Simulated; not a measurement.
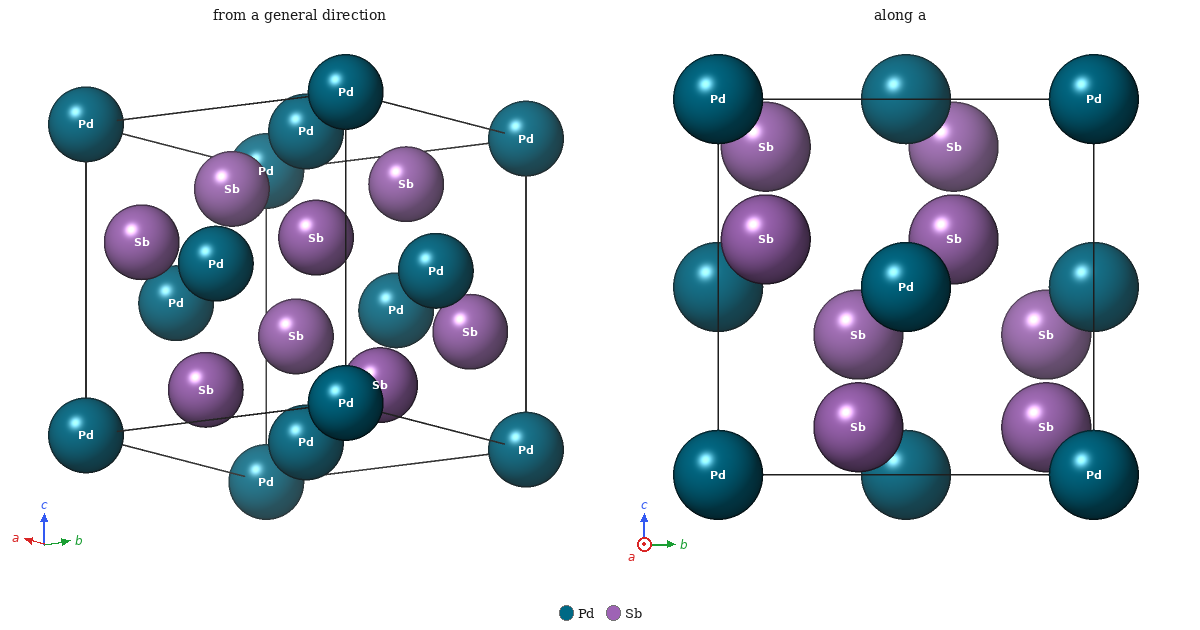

Spheres-only model, viewed from a general direction and along the a axis. The conventional unit cell is outlined; an atom on or near a face, edge or corner is repeated at each equivalent position.

The box has a = 6.385 Å, b = 6.385 Å, c = 6.385 Å, α = 90.00°, β = 90.00°, γ = 90.00°.

### Count the atoms and give the formula.

Sb2Pd. The cell holds 8 Sb, 4 Pd, counting shared atoms by their share.

### Identify the space group.

Pa-3 (No. 205), with Pd on 4a and Sb on 8c.

### Which known structure type is this?

Pyrite.

Provenance: a structure as deposited in the Crystallography Open Database, scaled to 96.4 % of the listed volume; not relaxed. The program was used for an electronic-structure calculation on it.

At this level of theory the cell isn't at rest (compressed, at 4 GPa), so its distances can differ from those at equilibrium, the more so the softer the solid.

The run behind this (12 atoms in its input) took 1.8 min on one thread (processor not recorded). The program was a development build.
